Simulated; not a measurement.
**Mg8PO8 (cell with a defect): density, localisation and related maps**

The calculation's input:

```
crystal:
  lattice:
    - [0.0, 3.89, 3.89]
    - [3.89, 0.0, 3.89]
    - [3.89, 3.89, 0.0]
  atoms:
    - { symbol: Mg, position: [0.0, 0.0, 0.0] }
    - { symbol: O, position: [0.25, 0.25, 0.25] }
    - { symbol: Mg, position: [0.0, 0.0, 0.5] }
    - { symbol: O, position: [0.25, 0.25, 0.75] }
    - { symbol: Mg, position: [0.0, 0.5, 0.0] }
    - { symbol: O, position: [0.25, 0.75, 0.25] }
    - { symbol: Mg, position: [0.0, 0.5, 0.5] }
    - { symbol: O, position: [0.25, 0.75, 0.75] }
    - { symbol: Mg, position: [0.5, 0.0, 0.0] }
    - { symbol: O, position: [0.75, 0.25, 0.25] }
    - { symbol: Mg, position: [0.5, 0.0, 0.5] }
    - { symbol: O, position: [0.75, 0.25, 0.75] }
    - { symbol: Mg, position: [0.5, 0.5, 0.0] }
    - { symbol: O, position: [0.75, 0.75, 0.25] }
    - { symbol: Mg, position: [0.5, 0.5, 0.5] }
    - { symbol: O, position: [0.75, 0.75, 0.75] }
    - { symbol: P, position: [-0.12833276, 0.87454839, -0.11221591], spin: 1.0 }
magnetization:
  spin_polarized: true
basis:
  ecutwfc: 420.0
kpoints:
  mp_grid: { grid: [2, 2, 2] }
hamiltonian:
  xc: lda
  pseudopotentials: { kind: paw, paw: { folder: soft_1 } }
scf:
  occupations: { method: gaussian, width: 0.02 }
  lower_state_search: "off"
relax:
  f_tol: 0.03
  max_steps: 60
  adjacent_minimum: "off"
output:
  write_density: true
  write_potential: true
  elf: true
  volumetric_format: npy
```

Run with:

```sh
dft run input.yaml --threads 2 --pin off --max-ram 5120MiB --backend cpu --events-out ev --progress --plain --runs-dir out
```

The fields are those of the run's last geometry, not of the input's.

The SCF solution may not be the lowest one; PAW files of the earlier set (soft_1); the program warned that a starting moment wasn't kept; spin-polarised.

Theory: DFT LDA, scalar-relativistic, plane waves, PAW.

In a PAW calculation such maps are meaningful between the atoms, not at the nuclei.

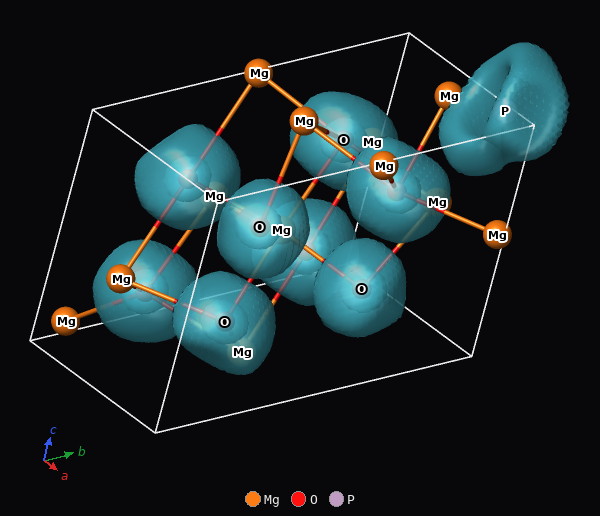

Figure 1. Isosurface of the ELF at 0.7 (cyan), seen slightly off an axis. Only the valence region is drawn (cores and ρ < 0.01 e/Å³ removed). Sticks mark near contacts.

Q: What do the ELF domains correspond to?

A: The ELF exceeds this value in two regions on O in which the atom's valence shell and bonds are merged, six regions wrapped around O (the valence shell of each) and one region wrapped around P (its valence shell), counted in one cell of 17 atoms. Regions shared between cells count once. Profiles from the grid: P–O (1.67 Å): the ELF peaks at about 0.80 between the atoms. Mg–O (1.71 Å): the ELF peaks at about 0.80 in the valence shell of O, 0.6 Å from its nucleus, and is about 0.40 at the midpoint: a largely ionic contact.

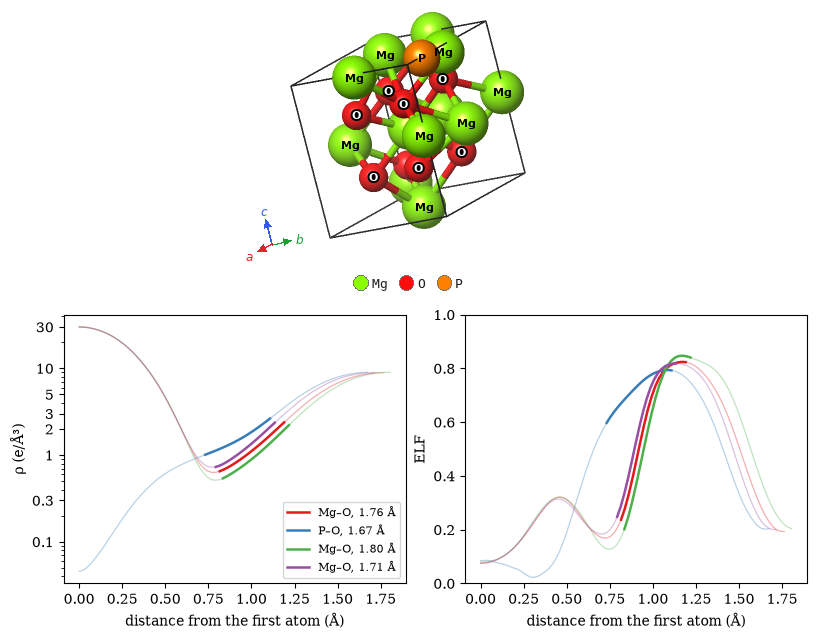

Figure 2. Valence pseudo-density and electron localisation function along straight lines between neighbouring atoms. Thin, pale parts lie inside the atomic spheres. The structure is drawn too.

Q: What can be read from the curves?

A: Mg–O (1.76 Å): the density is about 0.76 e/Å³ at the midpoint; the ELF peaks at about 0.80 in the valence shell of O, 0.6 Å from its nucleus, and is about 0.40 at the midpoint (a closed-shell, largely ionic contact).
P–O (1.67 Å): ρ is about 1.2 e/Å³ halfway; the ELF peaks at about 0.80 between the atoms.
Mg–O (1.80 Å): the density is about 0.64 e/Å³ at the midpoint; the ELF peaks at about 0.85 in the valence shell of O, 0.6 Å from its nucleus, and is about 0.35 at the midpoint; a largely ionic contact.
Mg–O (1.71 Å): ρ at the midpoint is about 0.83 e/Å³; the ELF peaks at about 0.80 in the valence shell of O, 0.6 Å from its nucleus, and is about 0.40 at the midpoint; an ionic contact with no shared pair.

The LDA relaxation behind this (17 atoms in its input) took 2.3 min of wall time on 2 threads of Arm Neoverse V2, with a peak memory of 0.76 GiB. The host was shared, and the program was a development build.
